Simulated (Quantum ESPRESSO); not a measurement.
**A series of single points on CO2**

System: CO2 (Cmce, 6 atoms in the cell).
Method: Kohn-Sham DFT of a periodic cell, PBEsol, GBRV 1.5 PBEsol, no spin polarisation (Quantum ESPRESSO 7.5).

The 7 runs differ only in the geometry, by an even scaling of the cell at fixed fractional positions. The structure derives from a Materials Project entry.

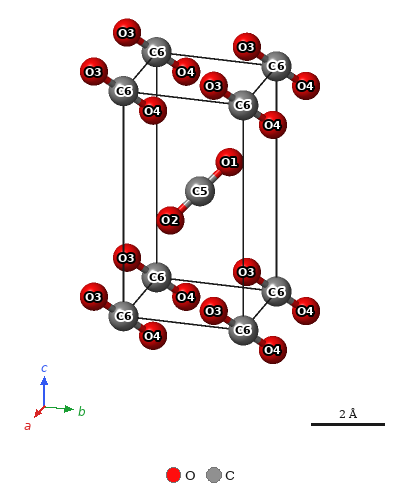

Figure 1. The structure of run 4 (ball-and-stick view of the cell of the calculation, seen slightly off an axis; atoms are numbered from 1 in the order of the input). An atom can appear more than once, as a periodic image.

### Input of run 4
```
&CONTROL
  calculation = 'scf'
  prefix = 'pwscf'
  outdir = './tmp'
  pseudo_dir = './pseudo'
  tstress = .true.
  disk_io = 'nowf'
/
&SYSTEM
  ibrav = 0
  nat = 6
  ntyp = 2
  ecutwfc = 45
  ecutrho = 360
  nbnd = 24
  occupations = 'smearing'
  smearing = 'fd'
  degauss = 0.00367493
/
&ELECTRONS
  conv_thr = 1.2d-09
  electron_maxstep = 120
  mixing_beta = 0.5
/
ATOMIC_SPECIES
O     15.9990 o_pbesol_v1.2.uspp.F.UPF
C     12.0110 c_pbesol_v1.2.uspp.F.UPF
CELL_PARAMETERS angstrom
   2.6359112300   -2.3873781200    0.0000000000
   2.6359112300    2.3873781200    0.0000000000
   0.0000000000    0.0000000000    6.5871749100
ATOMIC_POSITIONS crystal
O      0.3065085700    0.6934914300    0.6081566100
O      0.6934914300    0.3065085700    0.3918433900
O      0.1934914300    0.8065085700    0.1081566100
O      0.8065085700    0.1934914300    0.8918433900
C      0.5000000000    0.5000000000    0.5000000000
C      0.0000000000    0.0000000000    0.0000000000
K_POINTS automatic
8 8 4 0 0 0
```

Command:
```bash
OMP_NUM_THREADS=1 mpirun -n 2 pw.x -nk 2 -in pw.in > pw.out
```

Run 3 differs from it as follows:
```diff
-   2.6359112300   -2.3873781200    0.0000000000
-   2.6359112300    2.3873781200    0.0000000000
-   0.0000000000    0.0000000000    6.5871749100
+   2.6182200176   -2.3713549653    0.0000000000
+   2.6182200176    2.3713549653    0.0000000000
+   0.0000000000    0.0000000000    6.5429643503
```

### Results, with one run withheld

```tsv
run	volume per atom (Å³)	free energy per atom, from the lowest run given (meV)	pressure (GPa)	gap on the mesh (eV)
1	12.988	32.71	10.90	6.84
2	13.265	16.61	7.49	6.74
3	13.541	?	?	?
4	13.818	0.75	1.58	6.57
5	14.094	0.00	−0.98	6.49
6	14.370	3.46	−3.29	6.41
7	14.647	10.71	−5.40	6.33
```

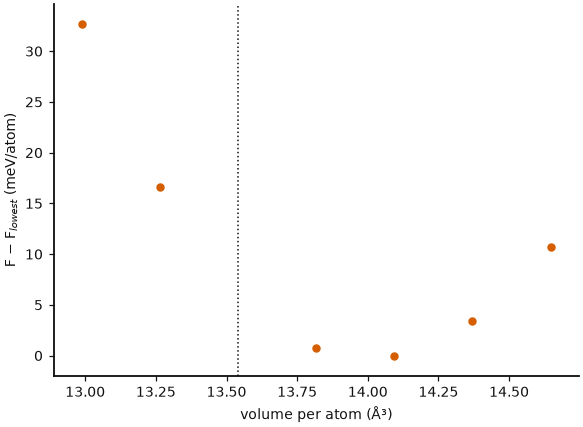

Figure 2. Free energy per atom of the runs given; the dotted line marks run 3.

Estimate the energy of run 3 from the others.

A cubic polynomial in V^(−2/3) (the Birch–Murnaghan form), fitted to the 6 runs given, misses them by at most 0.02 meV per atom. With x = V^(−2/3) − 0.17345 Å⁻², it reads F = 0.50509 + 1111.6 x + 4.2135e+05 x² − 1.7953e+05 x³ (meV per atom). At run 3 it gives 6.15 meV per atom, and the run itself gives 6.13. The slope of the fit gives a pressure −dF/dV of 4.55 GPa there, and the run prints 4.39 GPa. The two needn't agree exactly: the fit is approximate, and the printed stress carries an error of its own. The fit has its minimum at 14.003 Å³ per atom, where V d²F/dV² gives 127 GPa. Cell shape and fractional positions are held, so this is the stiffness under even scaling; the relaxed bulk modulus wasn't computed and can be far lower in a crystal of layers, chains or molecules like this one. The gap on the mesh goes, without turning, from 6.84 eV in run 1 to 6.33 eV in run 7; run 3 has 6.65 eV. These are gaps of this functional on this mesh, which can miss the band edges; they aren't the measured gap.

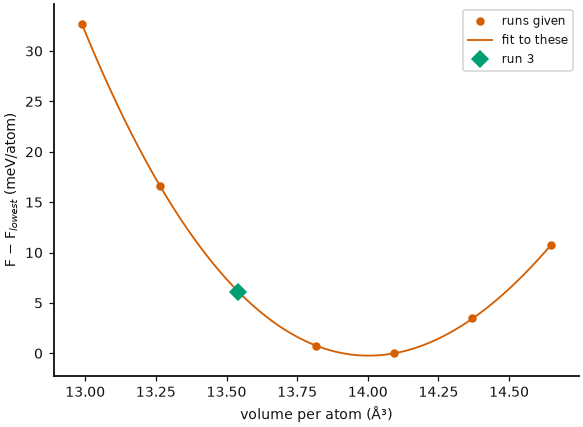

Figure 3. The fit and the withheld run.

### Some lines of the output (run 3)
```
[...]
     number of k points=    63  Fermi-Dirac smearing, width (Ry)=  0.0037
     total energy              =    -151.65624586 Ry
     total energy              =    -151.81576015 Ry
     total energy              =    -151.84876268 Ry
     total energy              =    -151.84948462 Ry
     total energy              =    -151.84959819 Ry
     total energy              =    -151.84960501 Ry
     total energy              =    -151.84960517 Ry
     total energy              =    -151.84960520 Ry
     the Fermi energy is     1.3042 ev
!    total energy              =    -151.84960520 Ry
     The total energy is F=E-TS. E is the sum of the following terms:
     Computing stress (Cartesian axis) and pressure
          total   stress  (Ry/bohr**3)                   (kbar)     P=       43.87
```

Time and hardware: 7 timed runs behind this (PBEsol single point; inputs of 6 atoms) took 17 to 21 s of wall time each (median 17 s), on 2 MPI ranks of Intel Xeon 6975P-C (Granite Rapids). The hosts were shared with other jobs, which can slow a run.
